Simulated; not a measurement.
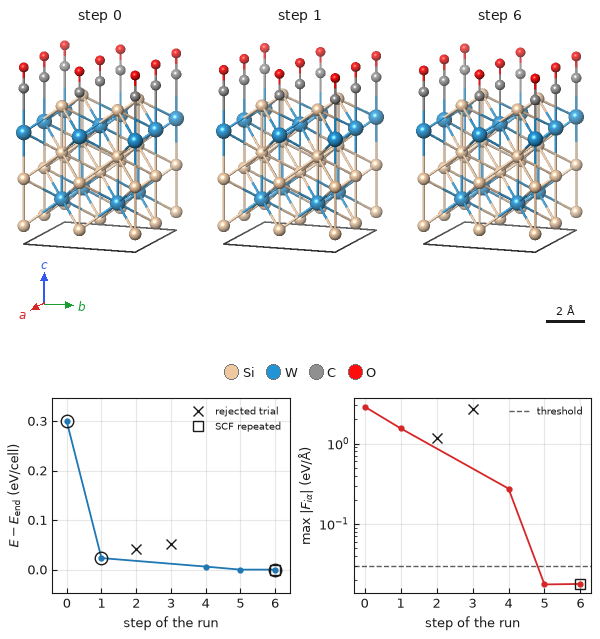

Frames of a constrained relaxation of a slab of composition Si4W2CO (cut from the I4/mmm phase), marked on the history of the run. The picture is a ball-and-stick view of the 2 × 2 repeat of the cell, outlined in the plane, without the vacuum, seen slightly off an axis.

Case: CO put at a top W site. The slab is the (0 0 1) face of Si2W with CO on it. 3 atoms are held fixed.

The calculation used DFT PBEsol, scalar-relativistic, plane waves, PAW. Set-up: plane-wave cutoff 420 eV; k-point mesh 9 × 9 × 1; occupations gaussian; smearing width 0.1 eV; no spin polarisation; dipole correction; atoms relaxed in a fixed cell; force threshold 0.03 eV/Å; at most 70 steps.

> Describe the path.

After 3 accepted moves (6 points after the start) the energy has fallen by 0.299 eV per cell of the calculation. Largest force component left free by the constraints: 2.9 eV/Å at the start, 0.018 eV/Å at the end. The line search rejected the trial steps at points 2, 3 of the run, counted from 0. 1 step only repeated the SCF at the same geometry. The largest move is that of the C atom, 0.20 Å along the normal (−c). Largest moves by element: C 0.20 Å, O 0.17 Å, W 0.09 Å, Si 0.04 Å. The cell stays as it was. Some distances before and after: C–W 2.437 → 2.144 Å, Si–W 2.549 → 2.644 Å, Si–W 2.604 → 2.652 Å, Si–Si 2.543 → 2.581 Å. Bond angles that change, for instance: W–Si–W 121.9° → 124.2°. Cost: 2.4 min on 1 thread of AMD EPYC 7R43 64-Core Processor (Zen 3), on a shared host, peak memory 0.54 GiB. From step 0 to 1: the C atom moves most (0.15 Å), energy −0.276 eV per cell of the calculation. From step 1 to 6: the C atom moves most (0.04 Å), energy −23.4 meV per cell of the calculation.

```
step  E − E(0), meV/atom  largest force component, eV/Å                         note
   0                0.00                         2.8903                             
   1              -34.48                         1.5529                             
   2              -32.18                         1.1846                     rejected
   3              -30.86                         2.6945                     rejected
   4              -36.63                         0.2757                             
   5              -37.40                         0.0177                             
   6              -37.40                         0.0179  same geometry, SCF repeated
```

Limits of the set-up: the periodic images lie only 3.2 Å apart, so the values are limited by the cell's size.
